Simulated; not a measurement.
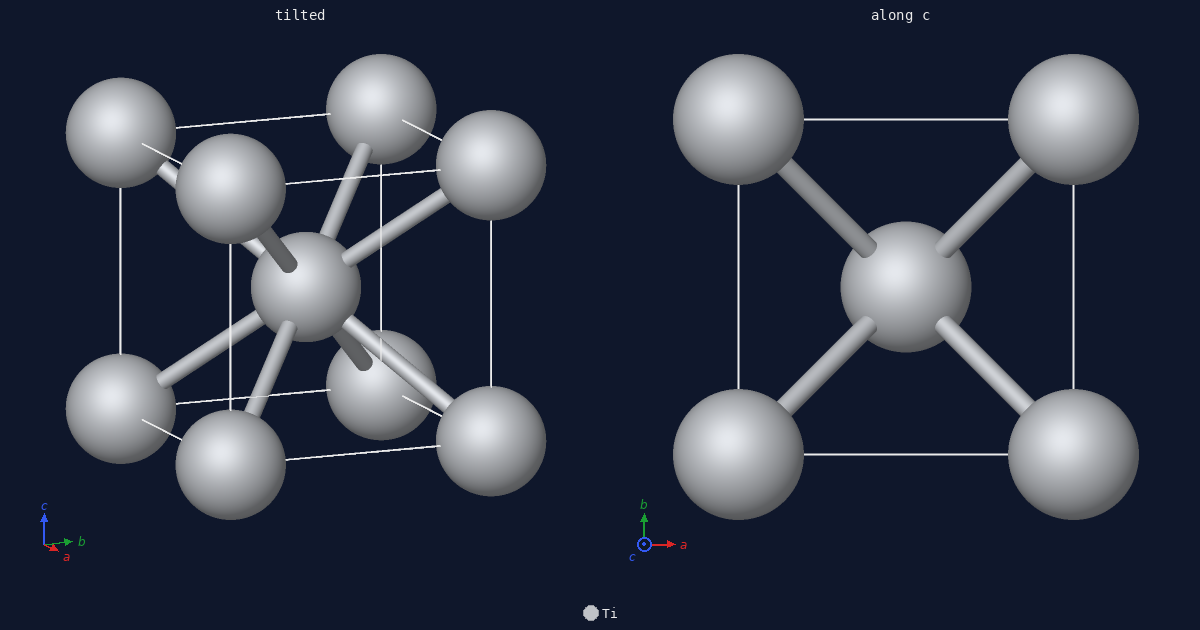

The figure gives a ball-and-stick picture of the atoms, viewed slightly off an axis and along the c axis. Lines trace the edges of the conventional unit cell.

Ti, body-centred cubic (W type), space group Im-3m (No. 229), a = 3.256 Å, b = 3.256 Å, c = 3.256 Å, α = 90.00°, β = 90.00°, γ = 90.00°. Its origin is a measured structure from the Crystallography Open Database. Earlier steps of the study may have refined or changed the cell and positions. A calculation with the program used it as input.

This one geometry was computed with an electronic-structure code (DFT, plane waves, PAW) at three levels of theory: r2SCAN, LDA and PBE.

Question: Which level gives the highest pressure at this volume, and what does that say about its equilibrium volume?

Answer: Highest: r2SCAN (-0.4 GPa) and PBE (0.0 GPa), which points to the largest equilibrium volume. Lowest, with the smallest volume: LDA (-8.8 GPa). Levels within 0.5 GPa of each other can't be told apart.

Question: How does the band gap change with the level of theory?

Answer: All levels give a metal.

Question: Collect the results in a table.

Answer:
| level | cutoff (eV) | k-mesh of the run's cell | gap (eV) | pressure (GPa) |
| --- | --- | --- | --- | --- |
| r2SCAN | 500 | 18×18×18 | metal | -0.4 |
| LDA | 420 | 18×18×18 | metal | -8.8 |
| PBE | 420 | 18×18×18 | metal | 0.0 |

Gaps are taken on the k-mesh, the band path or extra points of each run.

Wall times: LDA single point, 11 s; PBE single point, 11 s; r2SCAN single point, 19 s. They ran on one thread of Arm Neoverse V1. Launch command: `dft run input.yaml --threads 1 --pin off --max-ram 2560MiB --backend cpu --events-out ev --progress --plain --runs-dir out`. The times give a sense of scale, and aren't a controlled comparison. The hosts were shared, and the program was a development build.
